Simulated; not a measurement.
**A Fermi-surface study of NbPd3 (space group I4/mmm, No. 139)**

The calculation's input:

```yaml
crystal:
  lattice:
    - [-1.935, 1.935, 3.98]
    - [1.935, -1.935, 3.98]
    - [1.935, 1.935, -3.98]
  atoms:
    - { symbol: Nb, position: [0.0, 0.0, 0.0] }
    - { symbol: Pd, position: [0.75, 0.25, 0.5] }
    - { symbol: Pd, position: [0.25, 0.75, 0.5] }
    - { symbol: Pd, position: [0.5, 0.5, 0.0] }
basis:
  ecutwfc: 500
kpoints:
  mp_grid: { grid: [14, 14, 14] }
hamiltonian:
  xc: r2scan
scf:
  occupations: { method: gaussian, width: 0.05 }
output:
  forces: true
  eigenvalues: true
  eigenstates:
    nscf_kmesh: { grid: [24, 24, 24] }
    top_band: c6
    de_dk: true
    localisation: true
  stress: true
checkpoint:
  write: ck
  compress: false
  write_wavefunctions: false
  write_every: 100000
```

Launched as:

```sh
dft run input.yaml --threads 1 --pin off --max-ram 3072MiB --backend cpu --events-out ev --progress --plain --runs-dir out
```

All numbers here come from DFT r2SCAN, scalar-relativistic, plane waves, PAW; levels and slopes on a dense k mesh at the converged density. No spin polarisation. k mesh for the levels: 24×24×24. The geometry was not relaxed (residual pressure 6 GPa).

Part 1: The sheets

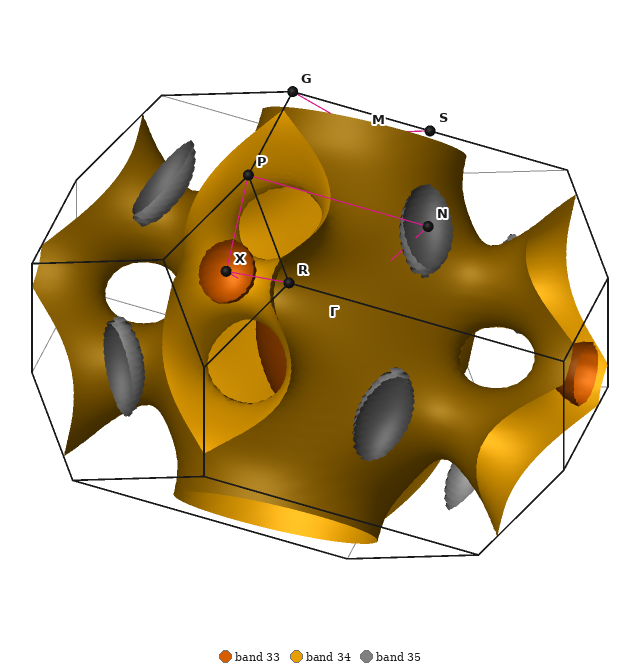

Fermi surface of this crystal. Each colour is one band. The brighter face of a sheet looks towards empty states.

What does each sheet look like, and where are the electron and hole pockets?

Answer. Three bands cross the Fermi level; this is a three-dimensional metal.

Band 33: one hole pocket centred at Γ (2.1 % of the zone) and two hole pockets centred at X (each 0.22 % of the zone).
Band 34: a sheet that is open in all directions, neither an electron nor a hole pocket (the band is filled at N and empty at Γ, M, X and P).
Band 35: four electron pockets centred at N (each 0.26 % of the zone).
A pocket cut by a face of the zone is counted once with the part on the opposite face.

What does the calculation give for N(E_F) and the Drude plasma frequency?

Answer. The density of states at the Fermi level is 1.8 states/eV per primitive cell. The intraband plasma frequencies along the cartesian axes x, y and z of the cell as given are 4.8, 4.8 and 3.6 eV.

Part 2: Weight on the atoms

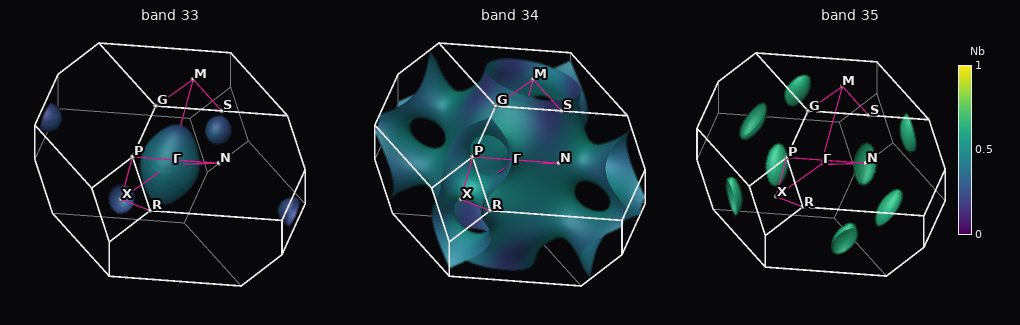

Fermi surface of this crystal, coloured by the weight of the states on Nb (Voronoi cells).

On which elements do the states at the Fermi level lie?

Answer. Band 33: Pd (64 %) and Nb (36 %). Band 34: Pd (56 %) and Nb (44 %). Band 35: Nb (64 %) and Pd (36 %).

Part 3: Nesting

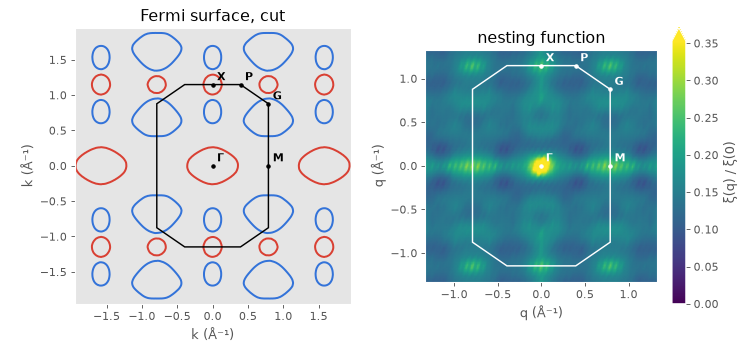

This crystal: a cut of the Fermi surface and the nesting function ξ(q) = Σ δ(ε_k) δ(ε_k+q) over all sheets (each δ a Gaussian as wide as the level changes between mesh points, at least 0.03 eV; heights depend on it), both in the plane through Γ, M and X.

Where is the strongest nesting away from q = 0?

Answer. The highest maximum lies at M, at q = (−0.50, −0.50, 0.50) in units of the primitive reciprocal vectors. It reaches 0.32 of the value at q = 0, against a mean of 0.14. A peak of ξ alone doesn't prove an instability there.

Part 4: Cuts and bands

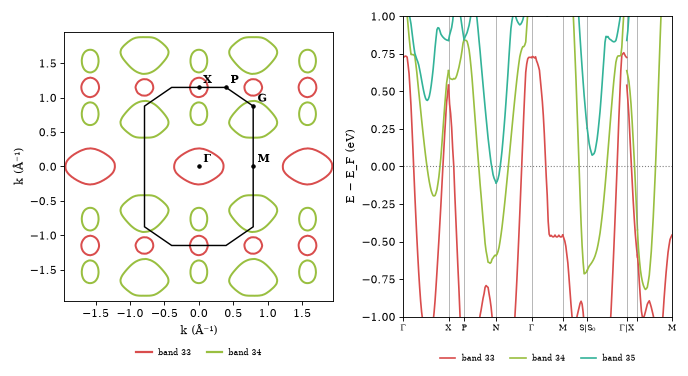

This crystal: cut through the Fermi surface in the plane through Γ, M and X, and the bands that cross the Fermi level.

For each band, read its level at the labelled points (eV from the Fermi level).

Answer.
```tsv
band	Γ	M	X	P	N
band 33	+0.72	−0.46	+0.54	below	below
band 34	above	above	+0.64	+0.84	−0.59
band 35	above	above	+0.84	+0.84	−0.11
```

Negative values are filled states; "above" and "below" lie outside the plotted window.

Spin-orbit coupling is left out; with Nb and Pd it can split, shift or remove sheets. Necks and pockets thinner than about two mesh steps aren't resolved, so separate pockets may in truth be joined.

Cost: 3.8 min on 1 thread of AMD EPYC 7B13 (Zen 3), with other jobs on the host, peak memory 1.7 GiB.
